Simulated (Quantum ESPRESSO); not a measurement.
Electronic-structure run of Sn (part 3 of 3)

The same run, continued: Sn (I4₁/amd, 2 atoms in the cell); Kohn-Sham DFT of a periodic cell, PBEsol, PseudoDojo 0.4.1 SR PBEsol standard, no spin polarisation (Quantum ESPRESSO 7.5); cutoff 979.61 eV, 9×9×9 k-mesh, fermi-dirac of 0.05 eV. The structure derives from a Materials Project entry.

Geometry of the input (Å; fractional positions):
```
-2.9401  2.9401  1.5993
2.9401  -2.9401  1.5993
2.9401  2.9401  -1.5993
Sn 0.0000  0.0000  0.0000
Sn 0.7500  0.2500  0.5000
```

**Output, continued**
```
   -10.8747 -10.8743 -10.7969 -10.7918 -10.7283 -10.7096 -10.6661 -10.6651
   -10.6332 -10.6198   2.1776   2.2150   9.0437   9.1506  13.5649  14.6715
    15.1355  16.3493  21.0038  21.2736  21.7547

          k =-0.0000 0.1600-0.0000 (  3835 PWs)   bands (ev):

   -10.9507 -10.8884 -10.8451 -10.8337 -10.6918 -10.6914 -10.6826 -10.6702
   -10.6150 -10.5185  -0.1903   5.7182   8.1301  10.3077  14.4397  14.5026
    16.9797  17.1562  17.2187  20.8515  21.0420

          k = 0.0800 0.2400-0.0000 (  3859 PWs)   bands (ev):

   -10.9249 -10.8893 -10.8586 -10.8118 -10.7066 -10.6809 -10.6791 -10.6595
   -10.6298 -10.5443   0.1374   4.7165   8.0623  11.4076  12.9091  15.7629
    16.3833  16.8588  17.0458  20.8425  20.9330

          k = 0.1600 0.3200-0.0000 (  3859 PWs)   bands (ev):

   -10.8996 -10.8740 -10.8736 -10.7793 -10.7345 -10.6812 -10.6659 -10.6523
   -10.6437 -10.5777   0.6818   3.5151   8.5180  11.5092  12.3310  15.3265
    16.5884  16.7112  17.7164  20.5863  20.6500

          k = 0.2400 0.4000-0.0000 (  3853 PWs)   bands (ev):

   -10.8937 -10.8859 -10.8270 -10.7767 -10.7410 -10.7044 -10.6568 -10.6538
   -10.6319 -10.6089   1.4379   2.3929   9.2837  10.2912  13.2419  14.2395
    16.4545  16.4944  19.9985  20.4345  20.5888

          k = 0.3200 0.3200 0.5882 (  3858 PWs)   bands (ev):

   -10.8860 -10.8574 -10.8079 -10.7973 -10.7274 -10.6962 -10.6437 -10.6100
   -10.5961 -10.5871   4.0351   4.8109   7.3921   7.6076  13.4694  13.8455
    14.4553  14.6361  17.0024  17.6930  18.3887

          k = 0.0000 0.0000 0.5882 (  3852 PWs)   bands (ev):

   -10.9150 -10.7948 -10.7948 -10.7942 -10.7344 -10.7344 -10.7091 -10.6269
   -10.5809 -10.5292   2.4992   7.6834   8.5523   9.7637   9.7637  10.3652
    13.5983  13.5983  16.1562  20.7445  20.7445

          k =-0.0000-0.0800 0.7353 (  3848 PWs)   bands (ev):

   -10.8945 -10.7961 -10.7914 -10.7689 -10.7446 -10.7357 -10.7139 -10.6423
   -10.5757 -10.5484   3.7931   5.9854   7.2036   8.7566   9.1728  11.6165
    14.4724  15.0095  17.9446  21.0581  21.9290

          k = 0.0000-0.1600 0.8823 (  3846 PWs)   bands (ev):

   -10.8781 -10.7997 -10.7790 -10.7543 -10.7434 -10.7234 -10.7077 -10.6609
   -10.6204 -10.5829   3.6338   4.7182   7.7001   7.7663   9.1552  13.0749
    15.7361  17.2306  20.4074  20.4473  21.6939

          k = 0.0800-0.0800 0.8823 (  3848 PWs)   bands (ev):

   -10.8769 -10.7972 -10.7656 -10.7453 -10.7379 -10.7348 -10.7279 -10.6597
   -10.6209 -10.5836   3.9628   4.5808   7.4294   8.0337   8.4398  13.3816
    16.5013  16.5514  19.9774  21.2621  21.4614

          k =-0.0000 0.4800-0.2941 (  3840 PWs)   bands (ev):

   -10.8684 -10.8359 -10.7911 -10.7609 -10.7218 -10.7059 -10.6909 -10.6693
   -10.6532 -10.6117   2.2473   4.2217   7.1242   8.9864  10.6129  14.7708
    16.8199  17.1307  20.0112  20.7729  21.7626

          k =-0.6399-0.1600-0.2941 (  3835 PWs)   bands (ev):

   -10.8672 -10.8361 -10.7602 -10.7474 -10.7302 -10.7101 -10.6989 -10.6783
   -10.6629 -10.6173   2.9149   3.6846   7.2422   7.9768  10.2972  15.1387
    17.8094  17.8719  20.2507  20.8102  22.1940

          k =-0.0000 0.4000-0.1471 (  3839 PWs)   bands (ev):

   -10.8905 -10.8617 -10.8428 -10.7696 -10.7015 -10.7012 -10.6908 -10.6578
   -10.6462 -10.5990   1.1330   4.1083   6.9166   9.9720  13.4695  14.7188
    16.7717  17.7885  18.2718  20.8609  21.4189

          k = 0.0800 0.4800-0.1471 (  3832 PWs)   bands (ev):

   -10.8843 -10.8721 -10.8078 -10.7462 -10.7267 -10.6959 -10.6834 -10.6717
   -10.6458 -10.6259   1.7628   3.4361   6.9672   8.6829  13.1860  15.9248
    17.0057  17.9985  19.7103  20.9807  21.6651

          k =-0.5599-0.1600-0.1471 (  3847 PWs)   bands (ev):

   -10.8795 -10.8790 -10.7709 -10.7612 -10.7283 -10.7010 -10.6794 -10.6751
   -10.6508 -10.6341   2.5293   2.5956   7.6134   7.6806  13.0835  16.4601
    17.2159  17.5498  20.8246  21.3821  22.1829

          k =-0.0000 0.3200 0.0000 (  3849 PWs)   bands (ev):

   -10.9104 -10.8789 -10.8693 -10.7933 -10.6957 -10.6894 -10.6852 -10.6497
   -10.6421 -10.5689   0.4639   4.4295   7.1616  11.3059  12.9998  16.5564
    16.5672  16.6276  17.6633  21.3530  21.3867

          k = 0.0800 0.4000 0.0000 (  3851 PWs)   bands (ev):

   -10.9022 -10.8812 -10.8481 -10.7659 -10.7184 -10.6873 -10.6760 -10.6584
   -10.6431 -10.6003   1.0034   3.6416   7.1389   9.8831  14.2692  16.2191
    16.3191  17.4183  18.2499  21.3932  21.4181

          k = 0.1600 0.4800 0.0000 (  3849 PWs)   bands (ev):

   -10.8974 -10.8909 -10.8035 -10.7575 -10.7332 -10.7037 -10.6645 -10.6627
   -10.6392 -10.6267   1.7440   2.6545   7.7326   8.6784  15.2534  15.8996
    16.2508  16.6317  20.4185  21.2803  21.3649

          k =-0.0000-0.0000 0.8823 (  3852 PWs)   bands (ev):

   -10.8730 -10.7707 -10.7689 -10.7689 -10.7554 -10.7229 -10.7229 -10.6566
   -10.6236 -10.5869   4.0764   4.8395   7.5714   7.5714   7.8545  13.9434
    16.4364  16.4364  19.4507  22.1816  22.1816

          k = 0.0000-0.0800 1.0294 (  3836 PWs)   bands (ev):

   -10.8660 -10.8325 -10.7435 -10.7334 -10.7288 -10.7150 -10.7031 -10.6809
   -10.6746 -10.6306   3.4083   3.8390   6.7115   7.0397  10.0255  16.0231
    18.1782  18.4797  21.2935  21.3890  22.0812

          k =-0.0000 0.5599-0.1471 (  3833 PWs)   bands (ev):

   -10.8833 -10.8779 -10.7723 -10.7334 -10.7091 -10.6992 -10.6955 -10.6786
   -10.6629 -10.6470   2.3450   3.4615   6.2985   7.4343  12.8765  17.2326
    18.0194  19.0157  20.8429  21.2422  22.1423

          k =-0.6399-0.0800-0.1471 (  3829 PWs)   bands (ev):

   -10.8814 -10.8810 -10.7430 -10.7270 -10.7256 -10.6944 -10.6936 -10.6840
   -10.6716 -10.6574   2.9546   3.0557   6.5321   6.5579  12.7712  17.4842
    18.9235  18.9861  21.2232  21.7942  22.5798

          k =-0.0000 0.4800-0.0000 (  3831 PWs)   bands (ev):

   -10.9017 -10.8891 -10.8131 -10.7461 -10.7059 -10.6925 -10.6878 -10.6682
   -10.6459 -10.6292   1.5274   3.5614   6.3686   8.4662  15.6919  15.9682
    16.4267  18.6694  19.3429  22.1522  22.1785

          k = 0.0800 0.5599-0.0000 (  3828 PWs)   bands (ev):

   -10.8993 -10.8952 -10.7723 -10.7329 -10.7225 -10.7034 -10.6761 -10.6720
   -10.6533 -10.6517   2.2228   2.9944   6.5171   7.3100  15.7605  15.7963
    17.5587  18.4728  21.1263  22.3645  22.4245

          k = 0.0000 0.0000 1.1765 (  3836 PWs)   bands (ev):

   -10.8818 -10.8814 -10.7254 -10.7233 -10.7020 -10.7020 -10.6913 -10.6848
   -10.6848 -10.6819   3.1835   3.3083   6.0834   6.0834  12.6656  17.7476
    19.6277  19.6277  21.7920  22.3615  22.3616

          k =-0.0000 0.6399 0.0000 (  3837 PWs)   bands (ev):

   -10.8993 -10.8980 -10.7382 -10.7142 -10.7130 -10.7054 -10.6887 -10.6770
   -10.6730 -10.6715   2.7798   3.1321   5.9419   6.3013  15.6425  15.6498
    19.1387  19.6145  22.3395  23.0903  23.2994

     the Fermi energy is    10.6071 ev

!    total energy              =    -314.52209889 Ry
     estimated scf accuracy    <          2.2E-11 Ry
     smearing contrib. (-TS)   =      -0.00054658 Ry
     internal energy E=F+TS    =    -314.52155231 Ry

     The total energy is F=E-TS. E is the sum of the following terms:
     one-electron contribution =    -100.33683830 Ry
     hartree contribution      =      69.13620016 Ry
     xc contribution           =     -87.24559626 Ry
     ewald contribution        =    -196.07531790 Ry

     convergence has been achieved in   8 iterations

     Forces acting on atoms (cartesian axes, Ry/au):

     atom    1 type  1   force =     0.00000000    0.00000000    0.00000000
     atom    2 type  1   force =     0.00000000    0.00000000    0.00000000

     Total force =     0.000000     Total SCF correction =     0.000000

     Computing stress (Cartesian axis) and pressure

          total   stress  (Ry/bohr**3)                   (kbar)     P=      -13.60
  -0.00008345  -0.00000000  -0.00000000          -12.28       -0.00       -0.00
  -0.00000000  -0.00008345  -0.00000000           -0.00      -12.28       -0.00
  -0.00000000  -0.00000000  -0.00011049           -0.00       -0.00      -16.25

=------------------------------------------------------------------------------=
   JOB DONE.
=------------------------------------------------------------------------------=
```

**File pp_density.out**
```
This program is part of the open-source Quantum ESPRESSO suite
     for quantum simulation of materials; please cite
         "P. Giannozzi et al., J. Phys.:Condens. Matter 21 395502 (2009);
         "P. Giannozzi et al., J. Phys.:Condens. Matter 29 465901 (2017);
         "P. Giannozzi et al., J. Chem. Phys. 152 154105 (2020);
          URL
     in publications or presentations arising from this work. More details at

     ./tmp/pwscf.save/

     IMPORTANT: XC functional enforced from input :
     Exchange-correlation= PBESOL
                           (   1   4  10   8   0   0   0)
     Any further DFT definition will be discarded
     Please, verify this is what you really want

     G-vector sticks info
     --------------------
     sticks:   dense  smooth     PW     G-vecs:    dense   smooth      PW
     Sum        1091    1091    331                30825    30825    5253

     Using Slab Decomposition

     Calling punch_plot, plot_num =   0
     Writing data to file  density.dat
     Reading data from file  density.dat

     Writing data to be plotted to file density.cube
     Plot Type: 3D                     Output format: Gaussian cube

=------------------------------------------------------------------------------=
   JOB DONE.
=------------------------------------------------------------------------------=
```

**File pp_potential.out**
```
This program is part of the open-source Quantum ESPRESSO suite
     for quantum simulation of materials; please cite
         "P. Giannozzi et al., J. Phys.:Condens. Matter 21 395502 (2009);
         "P. Giannozzi et al., J. Phys.:Condens. Matter 29 465901 (2017);
         "P. Giannozzi et al., J. Chem. Phys. 152 154105 (2020);
          URL
     in publications or presentations arising from this work. More details at

     ./tmp/pwscf.save/

     IMPORTANT: XC functional enforced from input :
     Exchange-correlation= PBESOL
                           (   1   4  10   8   0   0   0)
     Any further DFT definition will be discarded
     Please, verify this is what you really want

     G-vector sticks info
     --------------------
     sticks:   dense  smooth     PW     G-vecs:    dense   smooth      PW
     Sum        1091    1091    331                30825    30825    5253

     Using Slab Decomposition

     Calling punch_plot, plot_num =  11
     Writing data to file  potential.dat
     Reading data from file  potential.dat

     Writing data to be plotted to file potential.cube
     Plot Type: 3D                     Output format: Gaussian cube

=------------------------------------------------------------------------------=
   JOB DONE.
=------------------------------------------------------------------------------=
```

**File pp_elf.out**
```
This program is part of the open-source Quantum ESPRESSO suite
     for quantum simulation of materials; please cite
         "P. Giannozzi et al., J. Phys.:Condens. Matter 21 395502 (2009);
         "P. Giannozzi et al., J. Phys.:Condens. Matter 29 465901 (2017);
         "P. Giannozzi et al., J. Chem. Phys. 152 154105 (2020);
          URL
     in publications or presentations arising from this work. More details at

     ./tmp/pwscf.save/

     IMPORTANT: XC functional enforced from input :
     Exchange-correlation= PBESOL
                           (   1   4  10   8   0   0   0)
     Any further DFT definition will be discarded
     Please, verify this is what you really want

     G-vector sticks info
     --------------------
     sticks:   dense  smooth     PW     G-vecs:    dense   smooth      PW
     Sum        1091    1091    331                30825    30825    5253

     Using Slab Decomposition

     Calling punch_plot, plot_num =   8
     Message from routine do_elf_kin:
     elf/kin + US not fully implemented
     Writing data to file  elf.dat
     Reading data from file  elf.dat

     Writing data to be plotted to file elf.cube
     Plot Type: 3D                     Output format: Gaussian cube

=------------------------------------------------------------------------------=
   JOB DONE.
=------------------------------------------------------------------------------=
```

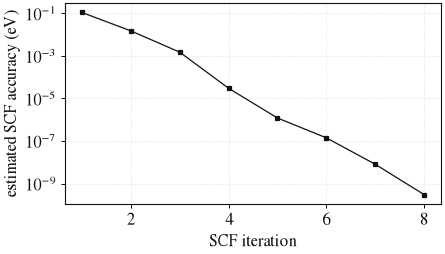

Figure 1. Convergence of the self-consistent field: estimated SCF accuracy against the iteration. The field takes 8 iterations in all.

**Summary**

| quantity | value |
| --- | --- |
| outcome | converged |
| space group (tolerance 0.01 Å) | I4₁/amd (141) |
| electrons treated | 28 |
| free energy | −4279.2912 eV |
| Fermi energy | 10.607 eV |
| gap on the k-point mesh | none (metallic) |
| pressure | −1.36 GPa |
| largest force (length of the vector) | under 0.001 eV/Å |
| hardware | 2 threads of Arm Neoverse V1, 24 GiB of memory available, shared host |
| wall time | 1.9 min (CPU time 3.6 min) |
| peak memory | 0.24 GiB |

**Remarks**

Further notes kept with the run: eigenvalues not converged.
